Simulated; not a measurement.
A series of calculations on Hg

### Relaxation

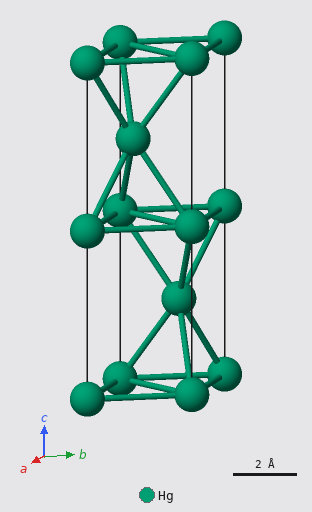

Starting structure of crystalline Hg (set up in P6_3/mmc). The picture is a ball-and-stick view of the cell of the calculation, seen slightly off an axis.

Level of theory: DFT PBE+D3(BJ), scalar-relativistic, plane waves, PAW.

Input file:
```yaml
crystal:
  lattice:
    - [3.4419409895, 0.0, 0.0]
    - [-1.7209704948, 2.9808083353, 0.0]
    - [0.0, 0.0, 11.06233131]
  atoms:
    - { symbol: Hg, position: [0.0, 0.0, 0.0] }
    - { symbol: Hg, position: [0.33333333, 0.66666667, 0.25] }
    - { symbol: Hg, position: [0.0, 0.0, 0.5] }
    - { symbol: Hg, position: [0.66666667, 0.33333333, 0.75] }
basis:
  ecutwfc: 420
kpoints:
  mp_grid: { grid: [12, 12, 4] }
hamiltonian:
  xc: pbe
  dispersion: d3bj
scf:
  occupations: { method: gaussian, width: 0.1 }
output:
  forces: true
  stress: true
  eigenvalues: true
relax:
  adjacent_minimum: "off"
  f_tol: 0.005
  max_steps: 80
  cell: { stress_tol: 0.05 }
```

Run as
```bash
dft run input.yaml --threads 1 --pin off --max-ram 2560MiB --backend cpu --events-out ev --progress --plain --runs-dir out
```

Predict the outcome.

Answer. After 5 accepted moves (7 points after the start) the energy has fallen by 13.3 meV per atom. All forces vanish by symmetry, so only the cell relaxes. The pressure goes from −1.23 to 0.00 GPa. At 2 points the geometry stayed and the basis and grid were re-selected for the new cell (energy shift of 1.0 meV per atom at most each time). No atom moves by more than 0.005 Å relative to the cell. The drawn cell changes as follows: a = b 3.442 → 3.328 Å (−3.3 %), c 11.062 → 10.486 Å (−5.2 %); the volume changes by −11.4 %. Among the contacts that change: Hg1–Hg2 3.406 → 3.250 Å, Hg1–Hg1 3.442 → 3.328 Å. The space group stays P6_3/mmc (No. 194).

After the run, drawn alike:

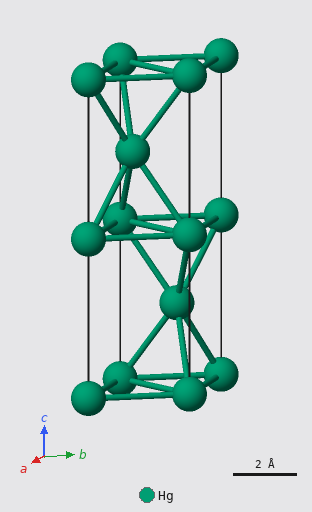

### A change

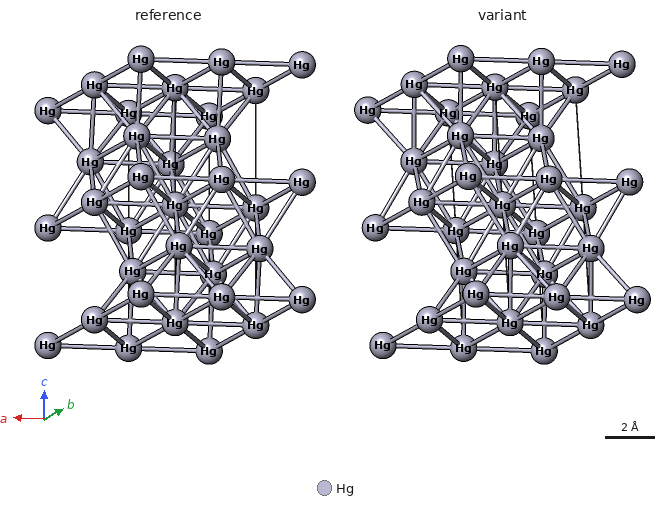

Left: solid Hg (set up in P6_3/mmc). Right: the same structure after one change, at the same scale. Style: ball-and-stick. Shown: the cell of the calculation, repeated 2 × 2 × 1 with one cell outlined, from a free direction.

The calculation used DFT PBE+D3(BJ), scalar-relativistic, plane waves, PAW. (plane-wave cutoff 420 eV; k-point mesh 18 × 18 × 6; occupations gaussian; smearing width 0.1 eV; no spin polarisation)

**Which change leads from the left to the right?**

Shear of c along a, +6.0 %, is applied. The cell is then held and the atoms relaxed.

**And its effect?**

The energy changes by less than 1 meV per atom. The pressure goes from 0.2 to 0.2 GPa. The principal stresses (compression positive) are 0.4 GPa along [3 0 −1], 0.2 GPa along [1 2 0], none along the third axis. The drawn cell changes at constant volume: a = b unchanged at 3.328 Å, c 10.486 → 10.504 Å (+0.2 %), α 90.0° → 91.7°, β 90.0° → 86.6°. No atom moves by more than 0.005 Å relative to the cell. Some distances before and after: Hg–Hg 3.250 → 3.173 to 3.333 Å. The space group (tolerance 0.01 Å) goes from P6_3/mmc (No. 194) to C2/c (No. 15).

### Series

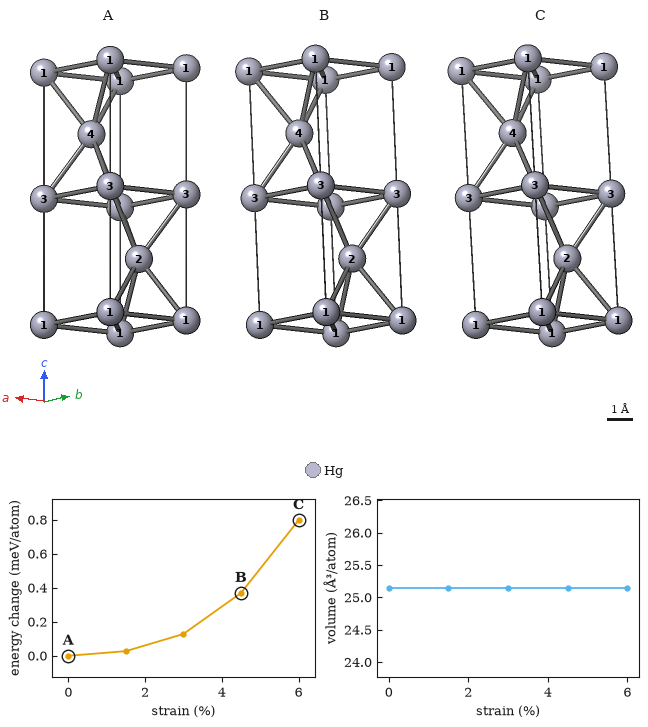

Members of a series of calculations on a crystal of Hg (set up in P6_3/mmc), marked on the first curve. The picture is a ball-and-stick view of the cell of the calculation, seen from a free direction.

Theory: DFT PBE+D3(BJ), scalar-relativistic, plane waves, PAW. Settings: plane-wave cutoff 420 eV; k-point mesh 18 × 18 × 6; occupations gaussian; smearing width 0.1 eV; no spin polarisation.

Which kind of strain is it, and how does the structure respond?

Answer. Shear of c along a, cell held, atoms relaxed. A (strain 0.0 %): energy change 0.0 meV/atom, volume 25.15 Å³ per atom. B (strain 4.5 %): energy change 0.4 meV/atom, volume 25.15 Å³ per atom. C (strain 6.0 %): energy change 0.8 meV/atom, volume 25.15 Å³ per atom. The rest compares A with C. The drawn cell changes at constant volume: a = b unchanged at 3.328 Å, c 10.486 → 10.504 Å (+0.2 %), α 90.0° → 91.7°, β 90.0° → 86.6°. Some distances before and after: Hg–Hg 3.250 → 3.173 to 3.333 Å.

Wall-clock times with 4 atoms in the input, where recorded: PBE+D3(BJ) single point, 24 s on one thread of Arm Neoverse V2; PBE+D3(BJ) cell relaxation, 95 s on one thread of Intel Xeon 6975P-C (Granite Rapids); PBE+D3(BJ) relaxation (4 runs), 2.7 min each on one thread of Arm Neoverse V2. This isn't a like-for-like benchmark. The hosts were shared, so the times are rough. The program was a development build.
